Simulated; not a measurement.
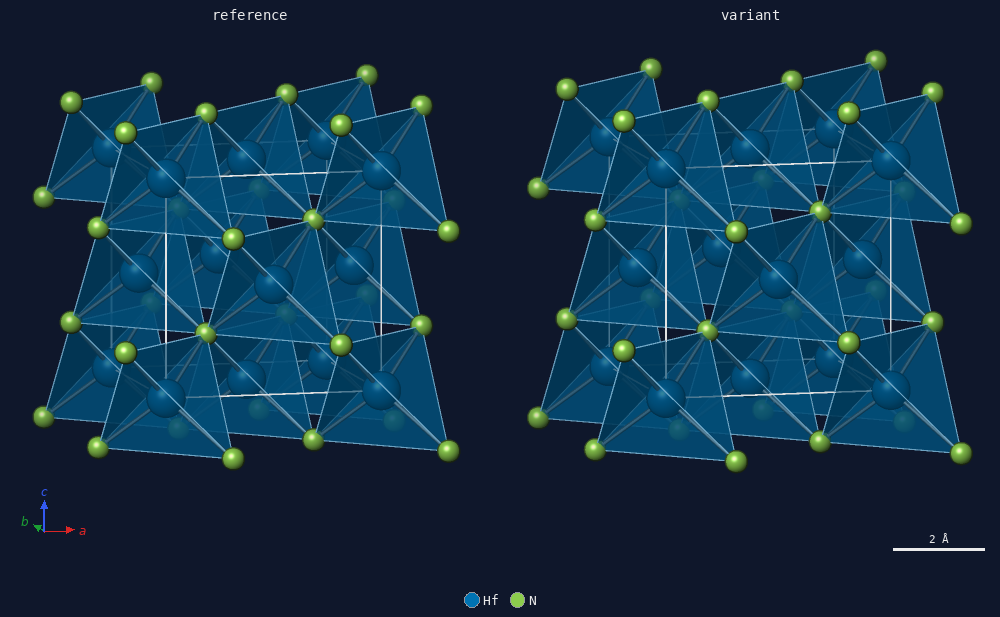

Left: a symmetric starting cell of HfN. Right: the same structure after one change, at the same scale. Style: polyhedral. Shown: the conventional cell (4 times the calculation's cell), slightly off an axis. Lengths and directions refer to the drawn axes.

Method: DFT PBE, scalar-relativistic, plane waves, PAW. Settings: plane-wave cutoff 420 eV; k-point mesh 14 × 14 × 14; occupations gaussian; smearing width 0.1 eV; no spin polarisation.

> Which change leads from the left to the right?

All lengths are scaled by +4.5 % (volume +14.0 %), the atoms keeping their fractional coordinates. No relaxation follows. The starting cell wasn't computed here and needn't be at equilibrium, so the pressure needn't be due to the change alone.

> What does the change do?

Among the bonded contacts that change: Hf–N 2.126 → 2.221 Å. The space group stays F-43m (No. 216). The pressure is −18.6 GPa (not all of it need come from the change, since the unchanged cell can be under pressure at this level too). All forces vanish by symmetry.

The PBE single point behind this (2 atoms in its input) took 18 s of wall time on one thread (processor not recorded). Launch command: `dft run input.yaml --threads 1 --pin off --max-ram 1331MiB --backend cpu --events-out ev --progress --plain --runs-dir out`. The program was a development build.
